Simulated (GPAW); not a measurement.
# TiSi (Amm2) in GPAW: further runs

One crystal, TiSi, is run at these levels: PBEsol; tasks: single point, relaxation of cell and atoms.

Everything below comes from runs of GPAW 26.7.0. Logs are shortened: lines on timing, memory, paths and dates and some standing lists are left out, and cuts for length are marked. The log counts tension as positive stress, the text compression.

### 1 The structure

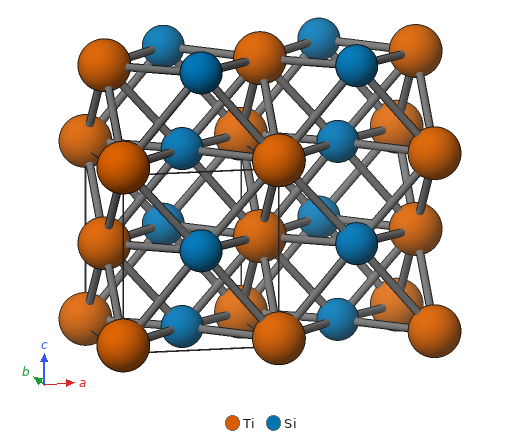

The structure, seen slightly off an axis (titanium orange, silicon blue).

The cell comes from a database or a generator and needn't be the stable form of this composition.

### 2 Single point, PBEsol

Contents of run.py:

```python
from ase.dft.bandgap import bandgap
from ase.io import read, write
from ase.units import GPa
from gpaw import GPAW, PW, setup_paths

setup_paths.insert(0, '.')

atoms = read('TiSi.cif')

calc = GPAW(mode=PW(400),
            xc='PBEsol',
            kpts={'size': (6, 6, 5), 'gamma': True},
            occupations={'name': 'fermi-dirac', 'width': 0.05},
            nbands=31,
            maxiter=120,
            txt='gpaw.txt')
atoms.calc = calc
energy = atoms.get_potential_energy()
forces = atoms.get_forces()
stress = atoms.get_stress()
calc.write('gs.gpw')
write('result.traj', atoms)
print(f'Energy: {energy:.6f} eV')
print('Forces (eV/A):')
print(forces.round(4))
print('Stress (GPa):', (stress / GPa).round(3))
print('Fermi level:', round(calc.get_fermi_level(), 4), 'eV')
print(f'Gap: {bandgap(calc)[0]:.4f} eV, direct: {bandgap(calc, direct=True)[0]:.4f} eV')
```

Contents of TiSi.cif:

```cif
data_TiSi
_cell_length_a 3.79894900
_cell_length_b 3.61339400
_cell_length_c 4.27896200
_cell_angle_alpha 90.00000000
_cell_angle_beta 90.00000000
_cell_angle_gamma 90.00000000
_space_group_name_H-M_alt 'Amm2'
_space_group_name_Hall 'A 2 -2'
_space_group_IT_number 38
loop_
_space_group_symop_operation_xyz
'x,y,z'
'-x,-y,z'
'-x,y,z'
'x,-y,z'
'x,y+1/2,z+1/2'
'-x,-y+1/2,z+1/2'
'-x,y+1/2,z+1/2'
'x,-y+1/2,z+1/2'
loop_
_atom_site_label
_atom_site_type_symbol
_atom_site_symmetry_multiplicity
_atom_site_Wyckoff_symbol
_atom_site_fract_x
_atom_site_fract_y
_atom_site_fract_z
_atom_site_occupancy
Ti1 Ti 2 a 0.0000000000 0.5000000000 0.5448360000 1
Si1 Si 2 b 0.5000000000 0.5000000000 0.0566640000 1
```

Potentials or basis: PAW data sets generated in the run's folder for this functional, pw.

The run is started by

```
> gpaw-setup -f PBEsol Si Ti
> OMP_NUM_THREADS=1 python run.py
```

gpaw.txt:

```text
__  _  _
 | _ |_)|_||  |
 |__||  | ||/\| - 26.7.0

Input parameters:
  mode=PW(ecut=400.0),
  kpts=MonkhorstPack(size=(6, 6, 5), gamma=True),
  maxiter=120,
  nbands=31,
  occupations=Occupations(name='fermi-dirac', width=0.05),
  xc=XC(name='PBEsol')

Diagonalizing LCAO Hamiltonian
Converting LCAO to pw mode
   .--------.
  /|        |
 * |        |
 |Ti        |
 | | Si     |
 | .--------.
 |/    Si  /
 Ti-------*

Atoms  # Å, Bohr magnetons
|   | symbol |        x |        y |        z |    initial magnetic moments |
|---|--------|----------|----------|----------|-----------------------------|
| 0 |     Ti | 0.000000 | 1.806697 | 2.331333 | ( 0.0000,  0.0000,  0.0000) |
| 1 |     Ti | 0.000000 | 0.000000 | 0.191852 | ( 0.0000,  0.0000,  0.0000) |
| 2 |     Si | 1.899474 | 1.806697 | 0.242463 | ( 0.0000,  0.0000,  0.0000) |
| 3 |     Si | 1.899474 | 0.000000 | 2.381944 | ( 0.0000,  0.0000,  0.0000) |

Unit cell  # Å
| periodic |        x |        y |        z |  lengths |    angles |
|----------|----------|----------|----------|----------|-----------|
|      yes | 3.798949 | 0.000000 | 0.000000 | 3.798949 | 90.000000 |
|      yes | 0.000000 | 3.613394 | 0.000000 | 3.613394 | 90.000000 |
|      yes | 0.000000 | 0.000000 | 4.278962 | 4.278962 | 90.000000 |

Number of symmetries: 4
Symmetry operations  # r_c * U_cc + t_c -> r_c
|   | kind |            matrix            |
|---|------|------------------------------|
| 0 |  E   |  1, 0, 0,  0, 1, 0,  0, 0, 1 |
| 1 |  σ   |  1, 0, 0,  0,-1, 0,  0, 0, 1 |
| 2 |  σ   | -1, 0, 0,  0, 1, 0,  0, 0, 1 |
| 3 |  C2  | -1, 0, 0,  0,-1, 0,  0, 0, 1 |

BZ-sampling:
  Number of BZ points: 180
  Number of IBZ points: 48

  Monkhorst-Pack size: [6, 6, 5]
  Monkhorst-Pack shift: [0.08333333333333333, 0.08333333333333333, 0.0]

K-points  # in reciprocal-cell coordinates
|     |                                coordinates |     weight |
|-----|--------------------------------------------|------------|
|   0 | (  0.00000000,   0.00000000,   0.00000000) | 0.00555556 |
|   1 | (  0.00000000,   0.00000000,   0.20000000) | 0.01111111 |
|   2 | (  0.00000000,   0.00000000,   0.40000000) | 0.01111111 |
|   3 | (  0.00000000,   0.16666667,   0.00000000) | 0.01111111 |
|   4 | (  0.00000000,   0.16666667,   0.20000000) | 0.02222222 |
|   5 | (  0.00000000,   0.16666667,   0.40000000) | 0.02222222 |
|   6 | (  0.00000000,   0.33333333,   0.00000000) | 0.01111111 |
|   7 | (  0.00000000,   0.33333333,   0.20000000) | 0.02222222 |
|   8 | (  0.00000000,   0.33333333,   0.40000000) | 0.02222222 |
|   9 | (  0.00000000,   0.50000000,   0.00000000) | 0.00555556 |
| ... |                                            |            |
|  47 | (  0.50000000,   0.50000000,   0.40000000) | 0.01111111 |

Plane wave coefficients: 1088
Cutoff: 400.0 eV

Spin-components: 1 (collinear spins)
Bands:           31
Projectors:      22
Spin-degeneracy: 2
Datatype:        complex128

Parallelization:
  kpt:    1
  domain: 1
  band:   1

Density:
  Valence electrons: 32.0
  Components: 1
  Grid points: [18 18 20]
  Charge: 0.0  # |e|

Potential:
  Grid points: [18 18 20]

species:
  Ti:
    name:    Titanium
    Z:       22.0
    valence: 12
    core:    10
    charge:  0.0  # [|e|]
    compensation charges:
      type: gauss
      rc: 0.38  # [Å]
      lmax: 2
    cutoffs:
      filter: 2.23  # [Å]
      core: 1.02  # [Å]
    projectors
    | kind |    occ | energy [eV] | rcut [Å] |
    |------|--------|-------------|----------|
    |   3s |  2.000 |     -62.441 |    1.270 |
    |   4s |  2.000 |      -4.477 |    1.270 |
    |   3p |  6.000 |     -38.776 |    1.058 |
    |   4p |  0.000 |      -1.449 |    1.058 |
    |   3d |  2.000 |      -4.275 |    1.058 |
    |    d |        |      22.937 |    1.058 |

    Using partial waves for Ti as LCAO basis

  Si:
    name:    Silicon
    Z:       14.0
    valence: 4
    core:    10
    charge:  0.0  # [|e|]
    compensation charges:
      type: gauss
      rc: 0.33  # [Å]
      lmax: 2
    cutoffs:
      filter: 1.86  # [Å]
      core: 2.06  # [Å]
    projectors
    | kind |    occ | energy [eV] | rcut [Å] |
    |------|--------|-------------|----------|
    |   3s |  2.000 |     -10.768 |    1.058 |
    |   3p |  2.000 |      -4.057 |    1.058 |
    |    s |        |      16.444 |    1.058 |
    |    p |        |      23.155 |    1.058 |
    |    d |        |       0.000 |    1.058 |

    Using partial waves for Si as LCAO basis

Reference energy: -62138.888716  # eV

eigensolver:
  PPCG
  Converge bands: occupied
  niter=2

density mixing:
  MSR1-Mixer
  Pratt-step length: 0.05
  Maximum mixing coefficient: 0.75
  Old densities: 10
  SVD Regularization: 0.005
  Good broyden scale: 1.0
  Trust region scale: 1.0
  Backstep threshold: 4.0
  History deletion threshold: 6.0
  Fourier metric: weight=20.0, sigma=0.015

occupation numbers:
  Fermi-Dirac:
    width: 0.0500  # eV

poisson solver:
  ecut: 3200.0  # eV

xc functional:
  name: PBEsol with 2 nearest neighbor stencil

convergence criteria:
- Maximum [total energy] change in last 3 cyles: 0.0005 eV / valence electron
- Maximum integral of absolute [dens]ity change: 0.0001 electrons / valence electron
- Maximum integral of absolute [eigenst]ate change: 4e-08 eV^2 / valence electron
maximum number of iterations: 120

SCF iterations
|iter     | |      energy | eigst |  dens |
|---------|-|-------------|-------|-------|
|iter:   1| |  -28.444860 | +0.19 |       |
|iter:   2| |  -28.379632 | -1.92 | -1.23 |
|iter:   3| |  -28.104625 | -1.73 | -1.26 |
|iter:   4| |  -28.111907 | -3.17 | -1.88 |
|iter:   5| |  -28.116406c| -3.43 | -2.26 |
|iter:   6| |  -28.113541c| -3.94 | -2.38 |
|iter:   7| |  -28.113550c| -5.59 | -3.31 |
|iter:   8| |  -28.113528c| -6.36 | -3.37 |
|iter:   9| |  -28.113530c| -7.09 | -3.85 |
|iter:  10| |  -28.113530c| -7.77c| -4.75c|

Converged in 10 steps
Energy contributions relative to reference atoms: (reference = -62138.888716)

Energy contributions:
  Kinetic:          21.042096
  Coulomb:         -17.120123
  Zero:              0.107554
  External:          0.000000
  Xc:              -32.131333
  Entropy:          -0.023449
  Spinorbit:         0.000000
  ----------------------------
  Free energy:     -28.125255
  Extrapolated:    -28.113530

dipole moment: (-24.205289, -19.379289, -17.267592)  # |e|*Ang

Fermi level: 9.639
Eigenvalues  # (at kpt = [0.000, 0.000, 0.000])
| band index |      eig [eV] | occ [0-2] |
|------------|---------------|-----------|
|          0 |       -46.776 |     2.000 |
|        ... |               |           |
|         10 |         5.898 |     2.000 |
|         11 |         7.311 |     2.000 |
|         12 |         8.104 |     2.000 |
|         13 |         8.348 |     2.000 |
|         14 |         8.406 |     2.000 |
|         15 |         8.626 |     2.000 |
[... 8 lines left out ...]
|         24 |        14.845 |     0.000 |
|         25 |        15.693 |     0.000 |
|        ... |               |           |
|         30 |        22.074 |     0.000 |

No gap
No difference between direct/indirect transitions

Forces  # eV/Ang
|       x |       y |        z |
|---------|---------|----------|
| 0.00000 | 0.00000 |  0.03698 |  # Ti   0
| 0.00000 | 0.00000 |  0.03700 |  # Ti   1
| 0.00000 | 0.00000 | -0.03747 |  # Si   2
| 0.00000 | 0.00000 | -0.03748 |  # Si   3

Stress tensor  # eV/Ang^3
|        x |        y |        z |
|----------|----------|----------|
| 0.030935 | 0.000000 | 0.000000 |
| 0.000000 | 0.031159 | 0.000000 |
| 0.000000 | 0.000000 | 0.028125 |

# Writing to gs.gpw (mode='')
```

Wall time 35 s (1 thread of Arm Neoverse V1, shared host); peak memory 0.17 GiB.

These settings aren't checked as converged: the numbers below hold their error.

Results:

```
Free energy            : -28.1253 eV
Pressure               : -4.8 GPa
Largest force          : 0.037 eV/Å
Band gap on the k mesh : none (metal or under the smearing width)
```

Caveat: the cutoff is short for stress and forces, so pressures can be off by a GPa or more.

### 3 Relaxation of cell and atoms, PBEsol

Contents of run.py:

```python
from ase import Atoms
from ase.filters import FrechetCellFilter
from ase.io import write
from ase.optimize import BFGS
from gpaw import GPAW, PW, setup_paths

setup_paths.insert(0, '.')

atoms = Atoms(['Ti', 'Si'],
              cell=[[3.798949, 0.0, 0.0],
                    [0.0, 1.806697, 2.139481],
                    [0.0, -1.806697, 2.139481]],
              scaled_positions=[[0.0, 0.044836, 0.044836],
                                [0.5, 0.556664, 0.556664]],
              pbc=True)

calc = GPAW(mode=PW(600),
            xc='PBEsol',
            kpts={'size': (6, 8, 8), 'gamma': True},
            occupations={'name': 'fermi-dirac', 'width': 0.05},
            nbands=18,
            convergence={'density': 1e-05, 'forces': 0.0001},
            maxiter=150,
            txt='gpaw.txt')
atoms.calc = calc
opt = BFGS(FrechetCellFilter(atoms), trajectory='relax.traj', logfile='-')
done = opt.run(fmax=0.02, steps=60)
calc.write('gs.gpw')
write('result.traj', atoms)
print('Converged:', done)
print('Cell:', atoms.cell.cellpar().round(4))
print('Volume:', round(atoms.get_volume(), 4))
print(atoms.get_scaled_positions().round(5))
```

Potentials or basis: PAW data sets generated in the run's folder for this functional, pw.

The run is started by

```
> gpaw-setup -f PBEsol Si Ti
> OMP_NUM_THREADS=1 python run.py
```

It took 3.1 min on 1 thread of Arm Neoverse V2, shared host; peak memory 0.26 GiB.

The run converged. Its results:

```
Free energy                            : -14.1459 eV
Relaxed volume                         : 14.13 Å³/atom
Relaxed cell                           : a = 3.810 Å, b = 2.731 Å, c = 2.731 Å, α = 83.70°, β = 90.00°, γ = 90.00°
Space group after relaxing (to 0.05 Å) : Cmmm (No. 65)
Energy gained by relaxing              : 12.7 meV/atom
Ionic steps                            : 11
Pressure after relaxing                : -0.1 GPa
Band gap on the k mesh                 : none (metal or under the smearing width)
```

The path:
| step | energy change (eV) | largest force (eV/Å) | pressure (GPa) | volume (Å³) |
| --- | --- | --- | --- | --- |
| 1 | 0.0000 | 0.0329 | -4.09 | 29.37 |
| 2 | -0.0054 | 0.0341 | -3.07 | 29.13 |
| 3 | -0.0136 | 0.0388 | 0.71 | 28.31 |
| 4 | -0.0149 | 0.0399 | 0.86 | 28.26 |
| 5 | -0.0234 | 0.0383 | 1.09 | 28.04 |
| 6 | -0.0246 | 0.0348 | 0.31 | 28.17 |
| 7 | -0.0250 | 0.0318 | -0.02 | 28.23 |
| 8 | -0.0251 | 0.0295 | -0.09 | 28.25 |
| 9 | -0.0254 | 0.0162 | -0.27 | 28.28 |
| 10 | -0.0254 | 0.0053 | -0.23 | 28.28 |
| 11 | -0.0254 | 0.0004 | -0.08 | 28.25 |

Final structure:
```yaml
crystal:
  lattice:
    - [3.81000, 0.00000, 0.00000]
    - [0.00000, 1.82225, 2.03465]
    - [0.00000, -1.82225, 2.03465]
  atoms:
    - { symbol: Ti, position: [0.00000, 0.05078, 0.05078] }
    - { symbol: Si, position: [0.50000, 0.55072, 0.55072] }
```

Levels at points of the mesh, in eV from the Fermi level:
| k point | band 5 | band 6 | band 7 | band 8 | band 9 | band 10 | band 11 | band 12 |
| --- | --- | --- | --- | --- | --- | --- | --- | --- |
| (0.00, 0.00, 0.00) | -12.07 | -2.66 | -1.98 | -1.37 | 1.78 | 2.29 | 3.18 | 5.51 |
| (0.00, 0.50, 0.00) | -7.77 | -6.62 | -3.14 | -0.85 | 1.53 | 2.46 | 4.42 | 4.63 |
| (0.00, 0.50, 0.50) | -5.79 | -3.65 | -1.97 | -1.37 | -1.03 | -0.57 | 2.73 | 3.18 |
| (0.50, 0.00, 0.00) | -10.72 | -6.73 | -1.08 | 0.36 | 0.81 | 1.58 | 3.23 | 6.80 |
| (0.50, 0.50, 0.00) | -8.15 | -5.12 | -2.70 | -1.81 | 1.27 | 1.69 | 2.01 | 3.24 |
| (0.50, 0.50, 0.50) | -4.92 | -4.05 | -3.77 | -2.82 | 2.16 | 2.26 | 2.96 | 4.11 |

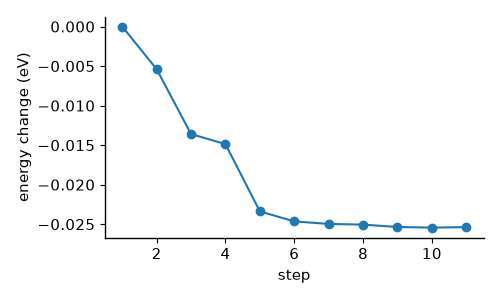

Energy along the run.

Caveat: the grids may change between steps.

### 4 Relaxation of cell and atoms, PBEsol, target pressure 2 GPa, at which the enthalpy is minimised

Edit run.py of step 3 so:

```diff
@@ -4,2 +4,3 @@
 from ase.optimize import BFGS
+from ase.units import GPa
 from gpaw import GPAW, PW, setup_paths
@@ -25,3 +26,3 @@
 atoms.calc = calc
-opt = BFGS(FrechetCellFilter(atoms), trajectory='relax.traj', logfile='-')
+opt = BFGS(FrechetCellFilter(atoms, scalar_pressure=2 * GPa), trajectory='relax.traj', logfile='-')
 done = opt.run(fmax=0.02, steps=60)
```

The run is started by

```
> gpaw-setup -f PBEsol Si Ti
> OMP_NUM_THREADS=1 python run.py
```

Run time: 2.9 min. Hardware: 1 thread of Arm Neoverse V2, shared host; peak memory 0.25 GiB.

Results (log left out):

```yaml
Free_energy: -14.1425 eV
Relaxed_volume: 13.94 Å³/atom
Relaxed_cell: a = 3.806 Å, b = 2.714 Å, c = 2.714 Å, α = 83.84°, β = 90.00°, γ = 90.00°
Space_group_after_relaxing_to_0.05_Å: Cmmm (No. 65)
Energy_change_on_relaxing_the_enthalpy_is_what_falls: -11.1 meV/atom
Ionic_steps: 10
Pressure_after_relaxing: 1.9 GPa
Band_gap_on_the_k_mesh: none (metal or under the smearing width)
```

Stress tensor (GPa, compression positive):
```
1.82 0.00 0.00
0.00 1.83 0.00
0.00 0.00 1.91
```

The path:
| step | energy change (eV) | largest force (eV/Å) | pressure (GPa) | volume (Å³) |
| --- | --- | --- | --- | --- |
| 1 | 0.0000 | 0.0329 | -4.09 | 29.37 |
| 2 | -0.0070 | 0.0347 | -2.54 | 29.02 |
| 3 | -0.0084 | 0.0423 | 2.66 | 27.95 |
| 4 | -0.0096 | 0.0437 | 2.74 | 27.92 |
| 5 | -0.0193 | 0.0392 | 2.62 | 27.74 |
| 6 | -0.0211 | 0.0365 | 2.05 | 27.84 |
| 7 | -0.0215 | 0.0341 | 1.95 | 27.86 |
| 8 | -0.0221 | 0.0236 | 1.76 | 27.89 |
| 9 | -0.0224 | 0.0105 | 1.72 | 27.90 |
| 10 | -0.0221 | 0.0005 | 1.85 | 27.88 |

Final structure:
```
Ti Si
1.0
     3.80558    0.00000    0.00000
     0.00000    1.81354    2.01972
     0.00000   -1.81354    2.01972
Ti Si
1 1
Direct
  0.00000 0.05072 0.05072
  0.50000 0.55078 0.55078
```

Levels at points of the mesh, in eV from the Fermi level:
| k point | band 6 | band 7 | band 8 | band 9 | band 10 | band 11 |
| --- | --- | --- | --- | --- | --- | --- |
| (0.00, 0.00, 0.00) | -2.71 | -2.04 | -1.40 | 1.83 | 2.33 | 3.26 |
| (0.00, 0.50, 0.00) | -6.70 | -3.21 | -0.87 | 1.56 | 2.51 | 4.51 |
| (0.00, 0.50, 0.50) | -3.66 | -1.99 | -1.39 | -1.07 | -0.60 | 2.79 |
| (0.50, 0.00, 0.00) | -6.78 | -1.11 | 0.32 | 0.86 | 1.62 | 3.31 |
| (0.50, 0.50, 0.00) | -5.19 | -2.70 | -1.83 | 1.26 | 1.72 | 2.07 |
| (0.50, 0.50, 0.50) | -4.10 | -3.82 | -2.74 | 2.19 | 2.24 | 3.03 |

Caveat: the grids may change between steps.

### 5 Relaxation of cell and atoms, PBEsol, target pressure 5 GPa, at which the enthalpy is minimised

Edit run.py of step 4 so:

```diff
@@ -26,3 +26,3 @@
 atoms.calc = calc
-opt = BFGS(FrechetCellFilter(atoms, scalar_pressure=2 * GPa), trajectory='relax.traj', logfile='-')
+opt = BFGS(FrechetCellFilter(atoms, scalar_pressure=5 * GPa), trajectory='relax.traj', logfile='-')
 done = opt.run(fmax=0.02, steps=60)
```

The run is started by

```
> gpaw-setup -f PBEsol Si Ti
> OMP_NUM_THREADS=1 python run.py
```

Run time: 2.6 min. Hardware: 1 thread of Arm Neoverse V2, shared host; peak memory 0.26 GiB.

The run converged. Its results:

| Item | Value |
| --- | --- |
| Free energy | -14.1287 eV |
| Relaxed volume | 13.66 Å³/atom |
| Relaxed cell | a = 3.798 Å, b = 2.689 Å, c = 2.689 Å, α = 84.07°, β = 90.00°, γ = 90.00° |
| Space group after relaxing (to 0.05 Å) | Cmmm (No. 65) |
| Energy change on relaxing (the enthalpy is what falls) | -4.3 meV/atom |
| Ionic steps | 9 |
| Pressure after relaxing | 4.9 GPa |
| Band gap on the k mesh | none (metal or under the smearing width) |

Forces on the atoms (eV/Å):
```
Ti   0.000  0.000  0.002
Si   0.000  0.000 -0.002
```

Stress tensor (GPa, compression positive):
```
4.85 0.00 0.00
0.00 4.89 0.00
0.00 0.00 5.04
```

Step by step:
```
step  energy change (eV)  largest force (eV/Å)  pressure (GPa)  volume (Å³)
   1              0.0000                0.0329           -4.09        29.37
   2             -0.0087                0.0355           -1.72        28.85
   3              0.0072                0.0500            5.76        27.42
   4              0.0049                0.0511            5.66        27.42
   5             -0.0061                0.0428            5.37        27.27
   6             -0.0080                0.0373            5.00        27.31
   7             -0.0081                0.0347            4.97        27.32
   8             -0.0087                0.0127            4.88        27.33
   9             -0.0087                0.0023            4.92        27.32
```

Final structure:
```xyz
2
Lattice="3.7980 0.0000 0.0000 0.0000 1.8007 1.9976 0.0000 -1.8007 1.9976" Properties=species:S:1:pos:R:3 pbc="T T T"
Ti    0.0000    0.0000    0.2022
Si    1.8990    0.0000    2.2009
```

Levels at points of the mesh, in eV from the Fermi level:
| k point | band 4 | band 5 | band 6 | band 7 | band 8 | band 9 | band 10 | band 11 | band 12 | band 13 |
| --- | --- | --- | --- | --- | --- | --- | --- | --- | --- | --- |
| (0.00, 0.00, 0.00) | -32.32 | -12.31 | -2.79 | -2.12 | -1.46 | 1.89 | 2.39 | 3.37 | 5.83 | 6.38 |
| (0.00, 0.50, 0.00) | -32.30 | -7.81 | -6.81 | -3.32 | -0.88 | 1.60 | 2.60 | 4.63 | 4.66 | 4.95 |
| (0.00, 0.50, 0.50) | -32.75 | -5.82 | -3.68 | -2.03 | -1.43 | -1.13 | -0.66 | 2.89 | 3.26 | 4.72 |
| (0.50, 0.00, 0.00) | -32.32 | -10.95 | -6.86 | -1.16 | 0.26 | 0.94 | 1.67 | 3.43 | 6.82 | 8.73 |
| (0.50, 0.50, 0.00) | -32.30 | -8.29 | -5.30 | -2.69 | -1.85 | 1.24 | 1.76 | 2.15 | 3.32 | 6.38 |
| (0.50, 0.50, 0.50) | -32.78 | -5.04 | -4.19 | -3.90 | -2.62 | 2.19 | 2.23 | 3.14 | 4.19 | 4.72 |

Caveat: the grids may change between steps.

(Continued in part 2 of 2.)
